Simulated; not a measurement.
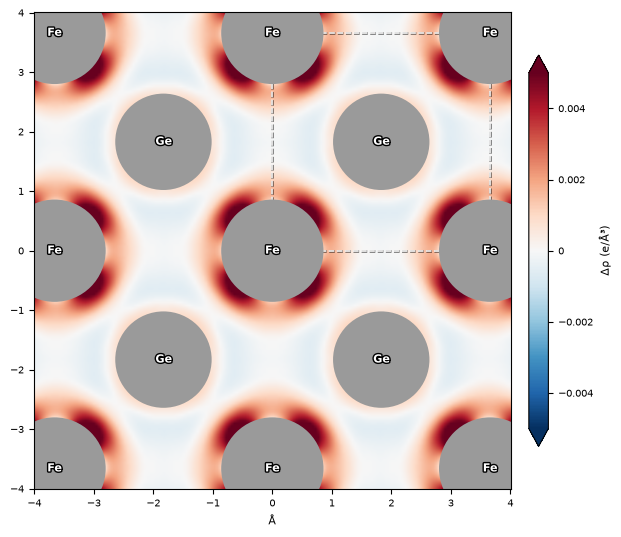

Fe3Ge: difference of two self-consistent densities at the same geometry, ρ(PBEsol) − ρ(PBE), on the (001) plane of the conventional cell. Grey discs cover the cores, where the PAW densities can't be compared. Cores are masked to 0.9 Å (Fe) and 0.8 Å (Ge).

Space group Pm-3m; spin-polarised. The cell comes from a database of computed structures, not from a measurement.

Both runs: unnamed code, scalar-relativistic, plane waves and PAW, same cutoff, k-points and PAW files (made with PBE).

What differs between the two levels of theory?

Against PBE, and outside the masked cores, the largest gain lies at the edge of the masked core of Fe, and the largest loss, 0.001 e/Å³, lies 1.8 Å from an iron nucleus. Bader charges are Fe +0.09 and Ge −0.27 e with PBE and Fe +0.08 and Ge −0.23 e with PBEsol. Among metals such charges hang on how the charge between the atoms is shared out. At this volume the pressure is −3 GPa with PBE and −12 GPa with PBEsol. The integrated |spin density| goes from 7.0 to 6.9 μB in the cell of the calculation.

Timing: of two timed runs behind this (inputs of 4 atoms), the shorter needed 37 s of wall time and the longer 42 s, on 2 threads of Arm Neoverse N1. Launch command: `dft run input.yaml --threads 2 --pin off --max-ram 4096MiB --backend cpu --events-out ev --progress --plain --runs-dir out`. The hosts were shared, and the program was a development build.
